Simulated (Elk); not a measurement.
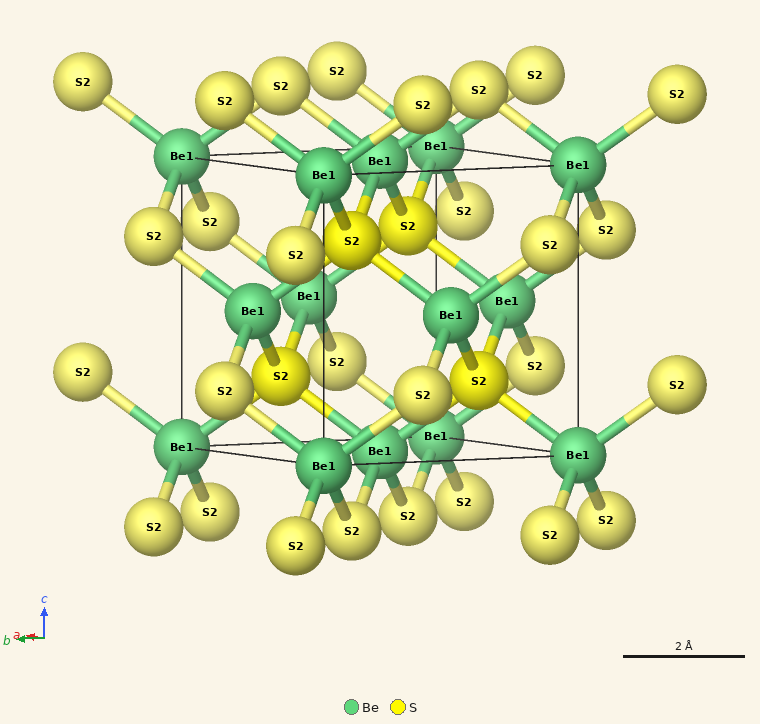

**Figure 1.** The input geometry (ball-and-stick view of the cell 4 times as large as that of the calculation, set on its symmetry axes, seen at an oblique angle; neighbours outside the cell are drawn fainter; atoms are numbered from 1 in the order of the input). Near neighbours in the crystal (not all of them lie inside the picture): Be has 4 S at 2.10 Å; S has 4 Be at 2.10 Å.

**BeS: single-point calculation**

System: BeS (2 atoms in the cell).
Method: DFT, PBEsol, all-electron APW+lo, Dirac cores, scalar-relativistic bands; ground state, no spin polarisation (Elk 11.2.3 (patched build)).

The structure derives from an entry of the Crystallography Open Database.

## Input file (elk.in)
```
tasks
  0

xctype
  22

rgkmax
  7.5

gmaxvr
  14.0

lmaxapw
  9

lmaxo
  7

lmaxi
  2

nrmtscf
  1.5

lradstp
  4

nempty
  5

epspot
  1e-06

epsengy
  0.0001

maxscl
  150

swidth
  0.001

sppath
  './'

avec
  0.00000000000 4.58258585222 4.58258585222
  4.58258585222 0.00000000000 4.58258585222
  4.58258585222 4.58258585222 0.00000000000

atoms
  2
  'Be.in'
  1
  0.000000000000 0.000000000000 0.000000000000   0.000 0.000 0.000
  'S.in'
  1
  0.750000000000 0.750000000000 0.750000000000   0.000 0.000 0.000

ngridk
  8 8 8
```

Hardware: 1 thread of Intel Xeon @ 2.90GHz (Ice Lake), 64 GiB of memory available, shared host.

Command:
```bash
OMP_NUM_THREADS=1 elk
```

## Standard output
```
┌─────────────────────────────────┐
│ Elk code version 11.2.3 started │
└─────────────────────────────────┘

Info(readinput): the functional depends on the density's gradient
 twice the muffin-tin radial points are taken where nrmtscf is not given

┌──────────────────┐
│ Current task : 0 │
└──────────────────┘

Warning(gndstate): core states of species 1 leak from the muffin-tin :   0.2837488303E-02

Warning(gndstate): core states of species 2 leak from the muffin-tin :   0.2707539816E-03

┌──────────────────┐
│ Elk code stopped │
└──────────────────┘
```

## INFO.OUT (set-up, first and last loops)
```
┌─────────────────────────┐
│ Elk code version 11.2.3 │
└─────────────────────────┘

All units are atomic (Hartree, Bohr, etc.)

┌─────────────────────────────────────────────────┐
│ Ground-state run starting from atomic densities │
└─────────────────────────────────────────────────┘

Lattice vectors :
   0.000000000       4.582585852       4.582585852
   4.582585852       0.000000000       4.582585852
   4.582585852       4.582585852       0.000000000

Reciprocal lattice vectors :
 -0.6855502013      0.6855502013      0.6855502013
  0.6855502013     -0.6855502013      0.6855502013
  0.6855502013      0.6855502013     -0.6855502013

Unit cell volume      :    192.4694590
Brillouin zone volume :    1.288777008

Muffin-tin inner radius fraction :   0.1000000000E-01

Nuclei treated as point charges

Species : 1 (Be)
 parameters loaded from : Be.in
 name : beryllium
 nuclear charge    :   -4.000000000
 electronic charge :    4.000000000
 atomic mass :    16428.20280
 muffin-tin radius :    1.630000000
 number of radial points in muffin-tin :    449
 inner part over the whole radius :   0.8843509588E-02
 number on inner part of muffin-tin    :    305
 approximate nuclear radius :   0.4290726161E-04
 number of mesh points to nuclear radius :    128
 atomic positions (lattice), magnetic fields (Cartesian) :
  1 :   0.00000000  0.00000000  0.00000000    0.00000000  0.00000000  0.00000000

Species : 2 (S)
 parameters loaded from : S.in
 name : sulphur
 nuclear charge    :   -16.00000000
 electronic charge :    16.00000000
 atomic mass :    58450.91931
 muffin-tin radius :    2.000000000
 number of radial points in muffin-tin :    597
 inner part over the whole radius :   0.9963187155E-02
 number on inner part of muffin-tin    :    421
 approximate nuclear radius :   0.6195814986E-04
 number of mesh points to nuclear radius :    201
 atomic positions (lattice), magnetic fields (Cartesian) :
  1 :   0.75000000  0.75000000  0.75000000    0.00000000  0.00000000  0.00000000

Total number of atoms per unit cell :    2
Total muffin-tin volume :    51.65091225
 ratio of muffin-tin to unit cell volume :   0.2683590036

Spin treatment :
 spin-unpolarised

Number of Bravais lattice symmetries :   48
Number of crystal symmetries         :   24
Crystal has no inversion symmetry
Complex Hermitian eigensolver will be used

k-point grid :      8     8     8
k-point offset :    0.000000000       0.000000000       0.000000000
k-point set is reduced with full crystal symmetry group
Total number of k-points :       43

Muffin-tin radius times maximum |G+k| :    7.500000000
 using average radius
Maximum |G+k| for APW functions       :    4.132231405
Maximum (1/2)|G+k|²                   :    8.537668192
Maximum |G| for potential and density :    14.00000000
Constant for pseudocharge density :    7
 order of it for each species :   14  14
 order of it for pair densities of each species (exact exchange by exxq0 0: 15) :    9  14
Radial integration step length :    4

G-vector grid sizes :     30    30    30
Number of G-vectors :     8873

Maximum angular momentum used for
 APW functions            :    9
 outer part of muffin-tin :    7
 inner part of muffin-tin :    2

Total nuclear charge    :   -20.00000000
Total core charge       :    12.00000000
Total valence charge    :    8.000000000
Total excess charge     :    0.000000000
Total electronic charge :    20.00000000

Effective Wigner radius, rₛ :    1.319515229

Number of empty states         :     10
Total number of valence states :     15
Total number of core states    :     12

Third-order local-orbitals added for an l without core states : T
Total number of local-orbitals :     22

Exchange-correlation functional :     22     0     0
 PBEsol, Phys. Rev. Lett. 100, 136406 (2008)
 gradient requirement :    1
 generalised gradient approximation (GGA)

Smearing type :    3
 Fermi-Dirac
Smearing width :   0.1000000000E-02
Effective electronic temperature (K) :    315.7750248

Mixing type :    3
 Broyden mixing, J. Phys. A: Math. Gen. 17, L317 (1984)

Kohn-Sham potential initialised from atomic data

┌──────────────────────────────┐
│ Self-consistent loop started │
└──────────────────────────────┘

┌─────────────────┐
│ Loop number : 1 │
└─────────────────┘

Energies :
 Fermi                       :     0.82790682714555E-01
 sum of occupied eigenvalues :     -231.29764449223
 electron kinetic            :      414.82737328523
 core electron kinetic       :      400.19111012939
 Coulomb                     :     -800.59257426860
 Coulomb potential           :     -607.75143574422
 nuclear-nuclear             :     -73.633661007140
 electron-nuclear            :     -847.35123604318
 Hartree                     :      120.39232278171
 Madelung                    :     -496.71685639649
 xc potential                :     -38.373582033232
 exchange                    :     -26.982055633351
 correlation                 :    -0.87737549713743
 electron entropic           :    -0.19618684177507E-11
 total energy                :     -413.62463211387

Charges :
 core                        :    12.00000000
 valence                     :    8.000000000
 interstitial                :    3.328749688
 muffin-tins (core leakage)
  species : 1 (Be)
   atom 1                    :    2.617978277     (  0.2894367900E-02)
  species : 2 (S)
   atom 1                    :    14.05327203     (  0.2718990030E-03)
 total in muffin-tins        :    16.67125031
 total calculated charge     :    19.99672202
 total charge                :    20.00000000
 error                       :   0.3277975187E-02

[... loops left out ...]

┌──────────────────┐
│ Loop number : 15 │
└──────────────────┘

Energies :
 Fermi                       :     0.18108094879292
 sum of occupied eigenvalues :     -229.26439045419
 electron kinetic            :      414.84392870954
 core electron kinetic       :      400.12190603059
 Coulomb                     :     -800.34069138067
 Coulomb potential           :     -607.79600800287
 nuclear-nuclear             :     -73.633661007140
 electron-nuclear            :     -846.80030661650
 Hartree                     :      120.09327624297
 Madelung                    :     -496.44268737924
 xc potential                :     -36.312311160853
 exchange                    :     -26.953662453418
 correlation                 :    -0.87834628484923
 electron entropic           :    -0.19614577810390E-11
 total energy                :     -413.32877140941

Charges :
 core                        :    12.00000000
 valence                     :    8.000000000
 interstitial                :    3.391783637
 muffin-tins (core leakage)
  species : 1 (Be)
   atom 1                    :    2.596924839     (  0.2837488303E-02)
  species : 2 (S)
   atom 1                    :    14.01129152     (  0.2707539816E-03)
 total in muffin-tins        :    16.60821636
 total calculated charge     :    19.99678827
 total charge                :    20.00000000
 error                       :   0.3211725836E-02

┌──────────────────────────────┐
│ Self-consistent loop stopped │
└──────────────────────────────┘

Warning : core states of species 1 leak from the muffin-tin :   0.2837488303E-02

Warning : core states of species 2 leak from the muffin-tin :   0.2707539816E-03

Wrote STATE.OUT
```

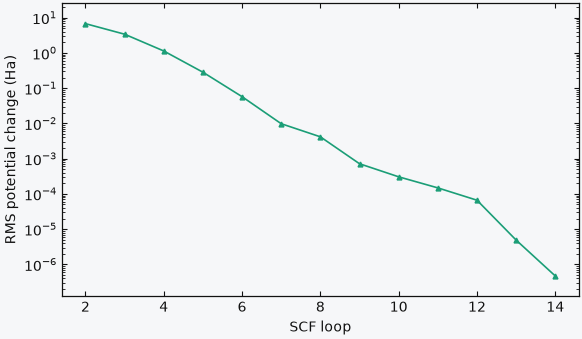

**Figure 2.** Convergence of the self-consistent field: RMS potential change against the SCF loop. The residual falls at every step.

## Summary

| quantity | value |
| --- | --- |
| outcome | converged |
| space group (tolerance 0.01 Å) | F-43m (216) |
| total energy | −413.328771 hartree |
| Fermi energy | 0.181081 hartree |
| gap on the k-point mesh | 2.93 eV |
| wall time | 19 s |
| peak memory | 0.06 GiB |

## Remarks

The program warns: core states of species 1 leak from the muffin-tin; core states of species 2 leak from the muffin-tin.
